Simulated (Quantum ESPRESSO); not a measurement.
**CuO: single-point calculation (part 2 of 2)**

The same run, continued: CuO (C2/c, 4 atoms in the cell); Kohn-Sham DFT of a periodic cell, PBEsol, GBRV 1.5 PBEsol, no spin polarisation (Quantum ESPRESSO 7.5); cutoff 761.92 eV, 7×7×4 k-mesh, fermi-dirac of 0.05 eV. The structure derives from an entry of the Crystallography Open Database. The volume is scaled by 0.96.

Geometry of the input (Å; fractional positions):
```
2.3102  -1.6882  0.0000
2.3102  1.6882  0.0000
-0.8385  0.0000  4.9895
Cu 0.5000  -0.0000  0.5000
Cu -0.0000  0.5000  0.0000
O  0.4184  0.5816  0.7500
O  0.5816  0.4184  0.2500
```

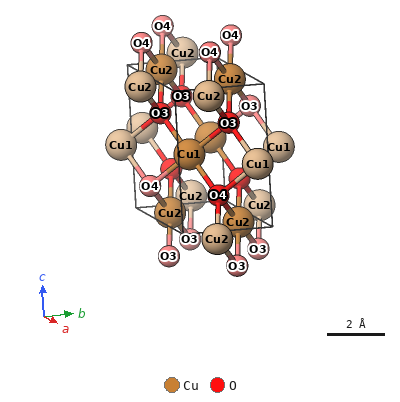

*The input geometry (ball-and-stick view of the cell 2 times as large as that of the calculation, set on its symmetry axes, seen slightly off an axis; neighbours outside the cell are drawn fainter; atoms are numbered from 1 in the order of the input).*

Output, continued:
```
   -99.8695 -99.8694 -57.5687 -57.5665 -57.5248 -57.5243 -57.1616 -57.1604
    -7.0224  -6.8873   5.7259   5.8938   7.0919   7.1813   7.9229   8.0903
     9.5094   9.5297   9.8261   9.9036  10.2579  10.3887  10.8217  10.8457
    12.0313  12.6884  17.1205  17.3808  23.9549  24.6869  25.3658  26.6749
    28.1295  28.6061

          k = 0.1769-0.0000-0.1136 (  1874 PWs)   bands (ev):

   -99.8698 -99.8691 -57.5682 -57.5671 -57.5282 -57.5208 -57.1610 -57.1610
    -7.4294  -6.4101   4.6054   6.6338   6.6954   7.8636   8.1900   8.2563
     9.3692   9.4262   9.8048  10.0533  10.2433  10.4768  10.5361  10.6267
    12.5017  12.7785  15.9331  18.5382  21.8015  25.2717  26.5981  26.8248
    28.3551  28.9504

          k = 0.2654 0.1211 0.0446 (  1864 PWs)   bands (ev):

   -99.8694 -99.8687 -57.5744 -57.5675 -57.5289 -57.5202 -57.1661 -57.1605
    -7.2274  -6.1520   4.6655   6.1634   6.5809   6.9787   7.7947   8.4480
     9.4250   9.6740   9.9626  10.0404  10.0853  10.6218  10.6583  10.9544
    12.4916  12.8248  16.5238  19.2526  21.0502  22.2503  25.8074  27.2111
    28.7157  29.5444

          k = 0.2654 0.1211 0.1880 (  1861 PWs)   bands (ev):

   -99.8692 -99.8689 -57.5746 -57.5672 -57.5273 -57.5217 -57.1662 -57.1605
    -7.0413  -6.3860   4.9596   6.0446   6.7675   6.8465   7.8038   8.3806
     9.5330   9.6496   9.8867   9.9652  10.2992  10.4724  10.7588  10.8955
    12.0108  12.7256  17.1728  18.4247  22.0948  22.7226  25.5648  27.2661
    27.7560  29.3531

          k = 0.2654 0.1211-0.2421 (  1861 PWs)   bands (ev):

   -99.8692 -99.8689 -57.5746 -57.5673 -57.5249 -57.5241 -57.1661 -57.1606
    -6.8234  -6.6346   5.4432   5.8689   6.6471   7.1689   7.4435   8.2635
     9.4911   9.7144   9.8302  10.0045  10.3188  10.5642  10.6601  10.8753
    11.6412  12.7569  17.5872  18.1679  22.9174  23.4547  24.7124  25.8566
    29.0481  29.4472

          k = 0.2654 0.1211-0.0988 (  1872 PWs)   bands (ev):

   -99.8694 -99.8687 -57.5744 -57.5676 -57.5278 -57.5211 -57.1660 -57.1607
    -7.1392  -6.2716   4.9911   6.1529   6.5246   7.0537   7.7355   8.1846
     9.3968   9.7446   9.8549  10.1176  10.3336  10.4339  10.7058  10.7914
    12.1038  12.8979  16.8421  18.9549  21.8539  23.0432  24.2770  27.3878
    28.8004  29.5472

          k = 0.3539 0.2421 0.0595 (  1857 PWs)   bands (ev):

   -99.8689 -99.8685 -57.5799 -57.5676 -57.5272 -57.5217 -57.1702 -57.1605
    -6.8864  -6.0574   5.0342   5.1675   6.5482   6.8875   7.4701   7.9387
     9.6183   9.8434   9.9853  10.0690  10.2722  10.6153  10.7366  11.1548
    12.2542  12.9766  17.6136  18.5346  20.3106  22.8042  24.2572  25.5309
    27.7291  29.4469

          k = 0.3539 0.2421 0.2028 (  1852 PWs)   bands (ev):

   -99.8688 -99.8686 -57.5801 -57.5674 -57.5261 -57.5227 -57.1703 -57.1605
    -6.7538  -6.2160   4.9117   5.4892   6.5122   6.7027   7.5713   8.1769
     9.5620   9.7419   9.9390  10.1639  10.3202  10.4178  10.7888  11.0637
    12.2735  12.6809  17.6792  18.6194  20.7465  22.6762  24.5736  25.9929
    27.4816  29.1444

          k = 0.3539 0.2421-0.2273 (  1850 PWs)   bands (ev):

   -99.8689 -99.8686 -57.5801 -57.5675 -57.5250 -57.5237 -57.1702 -57.1605
    -6.6142  -6.3751   5.0614   5.7365   6.4248   6.4793   7.5186   8.3862
     9.4891   9.7807   9.9266  10.0944  10.2138  10.3396  10.7352  10.9032
    12.1368  12.8984  17.6581  18.9123  21.4980  21.7202  25.0434  26.2216
    27.9894  28.3988

          k = 0.3539 0.2421-0.0839 (  1862 PWs)   bands (ev):

   -99.8689 -99.8685 -57.5799 -57.5677 -57.5267 -57.5221 -57.1702 -57.1606
    -6.8178  -6.1457   5.0496   5.6138   6.2515   6.6876   7.6258   8.0054
     9.5691   9.8454   9.8965  10.1892  10.2600  10.4208  10.6840  10.9832
    12.1461  13.1644  17.5086  18.8788  20.6526  22.7852  23.5131  26.7331
    27.4865  30.1083

          k =-0.1769-0.4843-0.0297 (  1858 PWs)   bands (ev):

   -99.8688 -99.8687 -57.5801 -57.5677 -57.5252 -57.5237 -57.1705 -57.1608
    -6.8152  -6.0261   4.9236   5.2016   6.4026   6.8163   7.2722   7.8784
     9.7531   9.8832  10.0118  10.0834  10.3821  10.7086  10.7449  11.0894
    12.0211  13.0839  17.5355  18.8975  20.1953  22.8618  24.3018  24.8788
    27.0846  29.0861

          k =-0.1769-0.4843 0.1136 (  1847 PWs)   bands (ev):

   -99.8688 -99.8686 -57.5803 -57.5676 -57.5248 -57.5239 -57.1705 -57.1608
    -6.7081  -6.1571   4.9250   5.7252   6.1585   6.5342   7.3288   7.9524
     9.7774   9.8584   9.9649  10.1498  10.3465  10.4106  10.6750  10.9656
    12.5386  12.8148  17.5281  19.1000  20.6218  22.3910  24.0825  25.7260
    27.3946  28.4550

          k =-0.1769-0.4843-0.3165 (  1855 PWs)   bands (ev):

   -99.8688 -99.8686 -57.5803 -57.5678 -57.5249 -57.5237 -57.1705 -57.1608
    -6.5531  -6.3303   4.9531   5.7950   6.2342   6.3920   7.4526   8.1657
     9.5437   9.9412   9.9565  10.0476  10.2517  10.3758  10.7587  10.8544
    12.2818  12.8969  17.7764  18.9782  21.0781  21.5458  25.2686  26.4371
    27.5522  27.5709

          k =-0.1769-0.4843-0.1731 (  1851 PWs)   bands (ev):

   -99.8688 -99.8686 -57.5801 -57.5679 -57.5252 -57.5235 -57.1704 -57.1609
    -6.7323  -6.1274   4.8372   5.4890   6.2487   6.6511   7.7861   7.8110
     9.5608   9.8956  10.0485  10.1368  10.2547  10.5393  10.8130  10.9938
    11.9318  13.0513  17.6441  18.9133  20.4420  22.1581  24.7977  26.2235
    27.0437  28.8743

          k =-0.0885-0.3632-0.0149 (  1861 PWs)   bands (ev):

   -99.8692 -99.8688 -57.5748 -57.5678 -57.5262 -57.5227 -57.1666 -57.1612
    -7.0813  -6.0822   4.8404   5.7590   6.3411   6.7489   7.2804   8.3611
     9.6501   9.8858  10.0317  10.1404  10.3162  10.5180  10.6832  10.8255
    11.9899  13.2452  17.3878  18.6586  21.8179  22.1181  24.0354  25.9614
    27.0115  29.1402

          k =-0.0885-0.3632 0.1285 (  1857 PWs)   bands (ev):

   -99.8692 -99.8689 -57.5750 -57.5678 -57.5258 -57.5230 -57.1666 -57.1612
    -6.9562  -6.2437   5.1691   5.9547   6.2732   6.6754   7.2161   7.9174
     9.7351   9.8969   9.9737  10.1399  10.3637  10.4551  10.6267  10.8675
    12.2751  12.8549  17.5155  18.7837  22.0576  22.9375  23.0689  26.2939
    27.7738  27.9669

          k =-0.0885-0.3632-0.3016 (  1861 PWs)   bands (ev):

   -99.8691 -99.8690 -57.5749 -57.5680 -57.5247 -57.5240 -57.1666 -57.1613
    -6.6756  -6.5579   5.4441   5.7630   6.3049   6.8488   7.2348   7.8321
     9.5709   9.8267  10.0185  10.0790  10.3851  10.5894  10.7357  10.9671
    11.9166  12.5692  18.0295  18.4430  22.2670  22.3089  24.7974  25.6450
    27.6014  28.0566

          k =-0.0885-0.3632-0.1582 (  1856 PWs)   bands (ev):

   -99.8691 -99.8689 -57.5747 -57.5680 -57.5255 -57.5233 -57.1666 -57.1613
    -6.9510  -6.2467   5.0271   5.7242   6.3141   6.6845   7.6675   8.1312
     9.4668   9.8662  10.0463  10.1274  10.4102  10.5092  10.7426  10.9798
    11.7112  12.8818  17.8716  18.3688  21.9312  22.1347  24.4079  26.8416
    27.2626  28.1243

          k =-0.0000-0.2421-0.0000 (  1857 PWs)   bands (ev):

   -99.8697 -99.8691 -57.5686 -57.5673 -57.5280 -57.5208 -57.1616 -57.1614
    -7.4443  -6.1832   4.3092   6.4554   6.7710   6.9673   7.7370   8.8383
     9.4758   9.9583  10.0137  10.0792  10.1870  10.2236  10.4285  10.8215
    12.1919  13.3555  15.9871  19.6865  20.4422  23.3388  25.5356  26.8334
    28.0455  29.4560

          k =-0.0000-0.2421 0.1434 (  1859 PWs)   bands (ev):

   -99.8696 -99.8692 -57.5685 -57.5675 -57.5269 -57.5219 -57.1616 -57.1614
    -7.2852  -6.3997   4.7832   6.3447   6.7511   7.0718   7.7495   8.1449
     9.4554   9.8261   9.9393  10.1063  10.2473  10.4015  10.6894  10.8294
    12.1660  12.9417  16.5884  18.7243  21.8954  23.4465  24.7908  27.3922
    27.6369  28.9141

          k =-0.0000-0.2421-0.2867 (  1864 PWs)   bands (ev):

   -99.8694 -99.8694 -57.5680 -57.5680 -57.5244 -57.5244 -57.1615 -57.1615
    -6.8703  -6.8703   5.8034   5.8034   6.9129   6.9129   7.6337   7.6337
     9.5603   9.5603  10.0146  10.0146  10.3957  10.3957  10.9073  10.9073
    12.3443  12.3443  17.6599  17.6599  23.6149  23.6149  24.7706  24.7706
    28.6531  28.6531

          k = 0.3539-0.0000 0.0595 (  1842 PWs)   bands (ev):

   -99.8690 -99.8684 -57.5757 -57.5724 -57.5290 -57.5200 -57.1665 -57.1641
    -6.9629  -6.0994   5.1068   5.8862   6.7597   6.8861   6.9042   8.4158
     9.5778   9.7488   9.9741  10.0480  10.2231  10.4987  10.5651  11.2058
    11.8942  13.0630  16.6671  19.1891  21.7829  21.9344  25.0658  27.3867
    27.6576  27.9360

          k = 0.3539-0.0000 0.2028 (  1856 PWs)   bands (ev):

   -99.8688 -99.8685 -57.5761 -57.5720 -57.5274 -57.5216 -57.1667 -57.1640
    -6.7887  -6.3053   5.2085   5.7829   6.7702   6.7730   7.2471   8.5676
     9.4971   9.7603   9.9134   9.9479  10.3824  10.5259  10.5511  10.8800
    12.3050  12.3389  17.0623  18.4225  22.0189  23.6664  25.6290  26.5384
    26.6802  28.3079

          k = 0.3539-0.0000-0.2273 (  1854 PWs)   bands (ev):

   -99.8688 -99.8686 -57.5754 -57.5728 -57.5249 -57.5241 -57.1660 -57.1646
    -6.6439  -6.4673   5.5466   5.6198   6.6531   7.0116   7.5488   7.9183
     9.5183   9.7165   9.8493  10.1273  10.3941  10.5638  10.6667  10.7050
    11.7426  12.5227  17.8681  17.9724  22.3834  23.7537  24.9946  26.1165
    27.6724  28.7313

          k = 0.3539-0.0000-0.0839 (  1864 PWs)   bands (ev):

   -99.8690 -99.8684 -57.5744 -57.5738 -57.5280 -57.5210 -57.1657 -57.1650
    -6.9071  -6.1727   5.3554   5.8060   6.5440   7.2609   7.2743   7.6689
     9.6108   9.6529   9.9602  10.0871  10.4239  10.4929  10.7007  10.9573
    11.6540  12.9150  17.1606  19.1046  21.7539  22.5070  24.2710  27.0643
    28.1608  28.7055

          k = 0.4423 0.1211 0.0743 (  1850 PWs)   bands (ev):

   -99.8686 -99.8681 -57.5802 -57.5734 -57.5281 -57.5207 -57.1697 -57.1647
    -6.6599  -6.0250   5.1170   5.5325   6.5480   6.7860   6.9678   8.0712
     9.6270   9.8722   9.9549  10.0983  10.3072  10.3996  10.7124  11.2409
    11.6550  13.3181  16.9669  18.8633  21.4119  22.2347  24.0236  25.6892
    26.9113  28.7821

          k = 0.4423 0.1211 0.2177 (  1845 PWs)   bands (ev):

   -99.8685 -99.8683 -57.5803 -57.5733 -57.5268 -57.5220 -57.1697 -57.1647
    -6.5330  -6.1682   5.1858   5.5179   6.4176   6.7574   7.1085   8.2342
     9.4662   9.8670  10.0255  10.0725  10.3207  10.4970  10.7370  11.0733
    12.0475  12.6341  17.1515  18.4496  21.6585  23.2321  24.3507  25.6047
    26.6776  28.5887

          k = 0.4423 0.1211-0.2124 (  1851 PWs)   bands (ev):

   -99.8685 -99.8683 -57.5798 -57.5739 -57.5248 -57.5240 -57.1694 -57.1650
    -6.4367  -6.2754   5.3464   5.7267   6.3138   6.8321   6.9816   7.8872
     9.5736   9.7721   9.9534  10.1577  10.4011  10.5498  10.7130  11.0362
    11.9242  12.5338  17.6878  18.3257  21.7950  22.3170  25.3173  25.9229
    26.6708  28.7201

          k = 0.4423 0.1211-0.0690 (  1857 PWs)   bands (ev):

   -99.8686 -99.8681 -57.5797 -57.5740 -57.5273 -57.5215 -57.1694 -57.1650
    -6.6194  -6.0765   5.2288   5.8337   6.3730   6.6879   7.2712   7.4932
     9.6476   9.8171   9.9961  10.2376  10.3071  10.3545  10.7468  11.1747
    11.5885  13.1708  17.4042  18.9460  21.3529  21.7483  24.1823  26.1482
    27.3351  29.0558

          k =-0.0885-0.6053-0.0149 (  1859 PWs)   bands (ev):

   -99.8685 -99.8682 -57.5804 -57.5736 -57.5265 -57.5222 -57.1700 -57.1651
    -6.5670  -5.9846   5.0623   5.5942   6.1878   6.6475   7.0254   7.7364
     9.7999   9.9565  10.0224  10.0741  10.4046  10.5016  10.7436  11.1782
    11.4237  13.3369  17.8106  18.8263  21.3010  21.4980  23.4909  25.6659
    26.2521  28.9795

          k =-0.0885-0.6053 0.1285 (  1850 PWs)   bands (ev):

   -99.8684 -99.8683 -57.5804 -57.5737 -57.5257 -57.5230 -57.1700 -57.1651
    -6.4730  -6.0928   5.2538   5.7761   6.1059   6.5398   6.7146   7.8476
     9.7494   9.9336  10.0404  10.1067  10.3504  10.5379  10.8247  11.0446
    11.8108  12.9005  17.7705  18.7704  21.5784  21.8295  23.5954  25.7396
    26.8788  28.1101

          k =-0.0885-0.6053-0.3016 (  1848 PWs)   bands (ev):

   -99.8684 -99.8683 -57.5799 -57.5743 -57.5246 -57.5240 -57.1697 -57.1654
    -6.3444  -6.2325   5.3847   5.9693   6.0515   6.4392   6.7566   7.6171
     9.8013   9.8276  10.0079  10.0999  10.3918  10.5975  10.8012  10.9899
    12.0937  12.5332  17.9686  18.6094  21.5632  21.8231  24.8292  25.3455
    26.9508  27.8102

          k =-0.0885-0.6053-0.1582 (  1852 PWs)   bands (ev):

   -99.8685 -99.8682 -57.5800 -57.5741 -57.5261 -57.5227 -57.1698 -57.1653
    -6.5084  -6.0544   5.1241   5.7789   6.1328   6.7995   6.9771   7.4087
     9.8278   9.9178  10.0868  10.1255  10.2262  10.4557  10.7869  11.1494
    11.5967  13.1295  18.0241  18.6464  21.2505  21.5636  23.9991  25.9068
    26.9027  28.1369

          k = 0.0000-0.4843 0.0000 (  1860 PWs)   bands (ev):

   -99.8687 -99.8686 -57.5762 -57.5729 -57.5246 -57.5242 -57.1671 -57.1651
    -6.7677  -6.0098   5.3014   5.8268   5.9271   6.4884   6.7647   8.0765
     9.8047   9.9753  10.0921  10.0932  10.3688  10.5186  10.7297  10.8904
    11.5916  13.2961  18.2746  18.6662  21.5854  22.3341  22.5847  25.9023
    26.0440  29.0294

          k = 0.0000-0.4843 0.1434 (  1860 PWs)   bands (ev):

   -99.8687 -99.8686 -57.5757 -57.5734 -57.5245 -57.5242 -57.1668 -57.1654
    -6.6665  -6.1319   5.4684   5.8190   6.0279   6.4608   6.7903   7.7967
     9.7816   9.9956  10.0400  10.0911  10.4831  10.5349  10.7495  10.9211
    11.6857  12.8868  18.2849  18.6349  21.7885  22.2773  23.1732  25.9058
    27.1387  27.7019

          k = 0.0000-0.4843-0.2867 (  1854 PWs)   bands (ev):

   -99.8686 -99.8686 -57.5746 -57.5746 -57.5243 -57.5243 -57.1661 -57.1661
    -6.4095  -6.4095   5.7649   5.7649   6.1802   6.1802   7.2334   7.2334
     9.8725   9.8725  10.0421  10.0421  10.5510  10.5510  10.8957  10.8957
    12.1213  12.1213  18.4539  18.4539  22.1011  22.1011  24.8362  24.8362
    27.4267  27.4267

          k = 0.5308 0.0000 0.0892 (  1848 PWs)   bands (ev):

   -99.8683 -99.8678 -57.5819 -57.5769 -57.5282 -57.5204 -57.1705 -57.1671
    -6.4272  -5.9853   4.7223   5.8785   6.2230   6.7549   7.2927   8.3229
     9.1912   9.7569  10.0563  10.1434  10.2677  10.2734  10.9364  11.0532
    11.7902  13.5868  15.8406  19.3001  21.5162  22.3859  23.8762  25.5074
    26.6118  27.6251

          k = 0.5308 0.0000 0.2326 (  1844 PWs)   bands (ev):

   -99.8682 -99.8679 -57.5816 -57.5773 -57.5269 -57.5217 -57.1702 -57.1673
    -6.3375  -6.0833   4.9189   5.6829   6.3487   6.6039   7.3491   8.0751
     9.1918   9.9126  10.0662  10.1713  10.3233  10.3757  11.0082  11.0496
    11.9758  12.9178  16.2570  18.6277  22.0182  22.2276  24.7525  25.6816
    26.6245  28.1322

          k = 0.5308 0.0000-0.1975 (  1845 PWs)   bands (ev):

   -99.8681 -99.8680 -57.5800 -57.5789 -57.5245 -57.5241 -57.1691 -57.1684
    -6.2552  -6.1733   5.4178   5.5631   6.3372   6.7049   7.1006   7.3278
     9.5049   9.7199  10.0961  10.1351  10.6689  10.7246  10.9996  11.0821
    11.9178  12.3462  17.5321  17.6998  21.6022  22.0009  25.5472  25.6518
    28.0471  28.5109

          k = 0.5308 0.0000-0.0542 (  1849 PWs)   bands (ev):

   -99.8683 -99.8679 -57.5808 -57.5780 -57.5272 -57.5214 -57.1697 -57.1678
    -6.3952  -6.0250   4.9680   6.0539   6.4319   6.7091   6.8016   7.6170
     9.4055   9.9138  10.0877  10.2007  10.3705  10.4132  11.0284  11.2259
    11.4776  13.1675  16.5601  19.3389  20.4564  22.2993  24.6457  25.4308
    28.1030  28.1170

          k =-0.0000-0.7264-0.0000 (  1838 PWs)   bands (ev):

   -99.8683 -99.8679 -57.5820 -57.5770 -57.5277 -57.5210 -57.1706 -57.1673
    -6.3840  -5.9669   4.7275   5.8834   6.0492   6.7688   7.4330   7.7837
     9.4600   9.8294  10.0775  10.2060  10.2501  10.2697  10.9633  11.1895
    11.4372  13.5828  16.3537  19.8742  20.2406  22.6722  23.4032  25.4164
    26.2291  28.6435

          k =-0.0000-0.7264 0.1434 (  1854 PWs)   bands (ev):

   -99.8682 -99.8679 -57.5813 -57.5777 -57.5267 -57.5219 -57.1701 -57.1677
    -6.3268  -6.0322   4.9678   5.8577   6.2118   6.7806   6.9127   7.5934
     9.4839   9.9853  10.0827  10.1191  10.2678  10.4877  11.1083  11.1534
    11.5418  13.1298  16.7787  19.0930  20.6853  22.4103  23.9551  25.7032
    27.1103  28.0177

          k =-0.0000-0.7264-0.2867 (  1858 PWs)   bands (ev):

   -99.8681 -99.8681 -57.5795 -57.5795 -57.5243 -57.5243 -57.1689 -57.1689
    -6.1835  -6.1835   5.5625   5.5625   6.3601   6.3601   7.1037   7.1037
     9.6777   9.6777  10.1035  10.1035  10.6703  10.6703  11.0313  11.0313
    12.2284  12.2284  17.7981  17.7981  21.6498  21.6498  25.2176  25.2176
    27.6461  27.6461

     the Fermi energy is    12.5537 ev

!    total energy              =    -871.35662622 Ry
     estimated scf accuracy    <          1.2E-10 Ry
     smearing contrib. (-TS)   =      -0.00133889 Ry
     internal energy E=F+TS    =    -871.35528733 Ry

     The total energy is F=E-TS. E is the sum of the following terms:
     one-electron contribution =    -608.47071493 Ry
     hartree contribution      =     332.21191730 Ry
     xc contribution           =     -91.11617696 Ry
     ewald contribution        =    -503.98031274 Ry

     convergence has been achieved in  12 iterations

     Forces acting on atoms (cartesian axes, Ry/au):

     atom    1 type  1   force =     0.00000000    0.00000000    0.00000000
     atom    2 type  1   force =     0.00000000    0.00000000    0.00000000
     atom    3 type  2   force =    -0.00000000   -0.00869784   -0.00000000
     atom    4 type  2   force =     0.00000000    0.00869784    0.00000000

     Total force =     0.012301     Total SCF correction =     0.000009

     Computing stress (Cartesian axis) and pressure

          total   stress  (Ry/bohr**3)                   (kbar)     P=       58.82
   0.00039337   0.00000000  -0.00011848           57.87        0.00      -17.43
   0.00000000   0.00042547   0.00000000            0.00       62.59        0.00
  -0.00011848   0.00000000   0.00038070          -17.43        0.00       56.00

=------------------------------------------------------------------------------=
   JOB DONE.
=------------------------------------------------------------------------------=
```

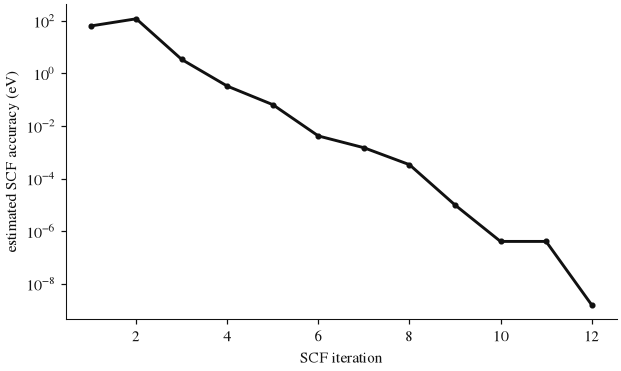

*Convergence of the self-consistent field: estimated SCF accuracy against the iteration.*

The field takes 12 iterations in all.

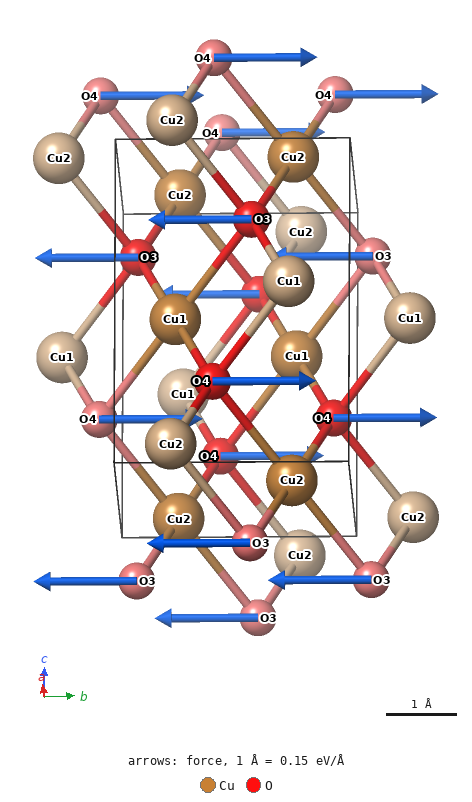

*Forces on the atoms as blue arrows (ball-and-stick view of the cell 2 times as large as that of the calculation, set on its symmetry axes, seen at an oblique angle; neighbours outside the cell are drawn fainter; atoms are numbered from 1 in the order of the input).*

The largest act on O3, O4 (0.22 eV/Å). The geometry is not a stationary point of this energy.

Key numbers:

```tsv
quantity	value
outcome	converged
space group (tolerance 0.01 Å)	C2/c (15)
electrons treated	50
free energy	−11855.4109 eV
Fermi energy	12.554 eV
gap on the k-point mesh	none (metallic)
pressure	5.88 GPa
largest force (length of the vector)	0.224 eV/Å
hardware	1 thread of Arm Neoverse V1, 24 GiB of memory available, shared host
wall time	68 s
peak memory	0.24 GiB
```

Points of doubt noted for this run: coarse mesh. The run has no spin polarisation, so a magnetic state may lie lower. The cell is under a pressure of 5.9 GPa at this level, so it is not at its volume of zero pressure.
